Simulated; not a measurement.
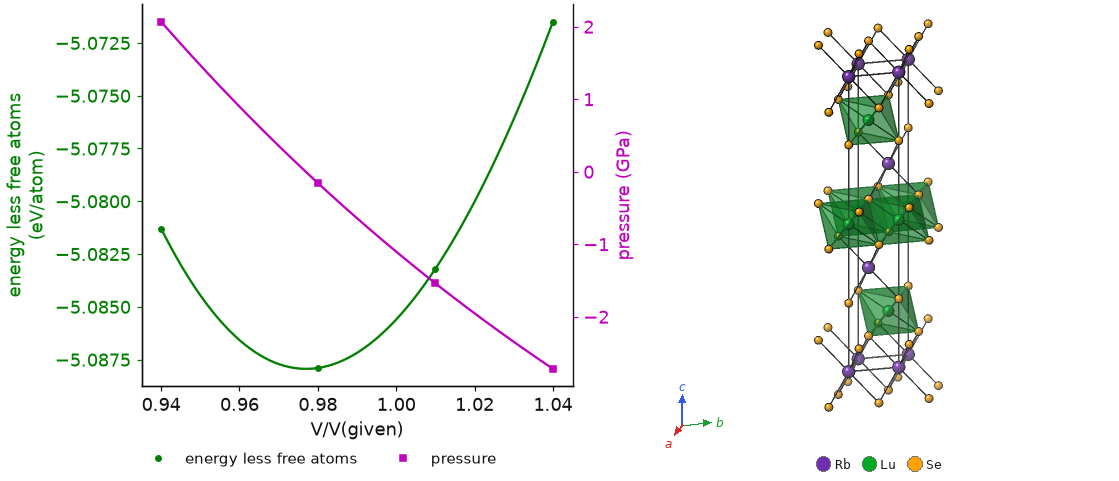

The picture above shows the energy less free atoms and pressure against V/V(given) for RbLuSe₂, space group R-3m (No. 166). The conventional cell is drawn beside the plot.

Cell as given: a = 8.224 Å, b = 8.224 Å, c = 8.224 Å, α = 29.08°, β = 29.08°, γ = 29.08°; 4 atoms.

Computed with an electronic-structure code: periodic Kohn-Sham DFT of a crystal at fixed atoms, scaled to the stated factor times the given cell; pressure positive in compression, energy less spherical unpolarised free atoms. Level: PBEsol.

- method: all-electron LAPW
- relativity: scalar
- k mesh: 7×7×7
- occupations: Fermi–Dirac
- smearing width: 0.03 eV
- basis error target: 1 (meV/atom)
- nucleus: Gaussian

V(given) is 29.06 Å³/atom.

The numbers behind the figure:

```tsv
V/V(given)	energy less free atoms (eV/atom)	pressure (GPa)
0.94	-5.0813	2.067
0.98	-5.0879	-0.157
1.01	-5.0832	-1.541
1.04	-5.0715	-2.720
```

Caveats: no spin-orbit coupling on heavy atoms; the atomic fractions, and in a volume scan the shape, are frozen while scaling, which makes layered, chain and framework solids too stiff.

Run times: 4 timed runs behind this (inputs of 4 atoms) took 43 to 49 s of wall time each, on one thread of Intel Xeon 6975P-C (Granite Rapids). Launch command: `dft run input.yaml --threads 1 --pin off --max-ram 4096MiB --backend cpu --events-out ev --progress --plain --runs-dir out`. The hosts were shared, so the times are rough. The program was a development build.
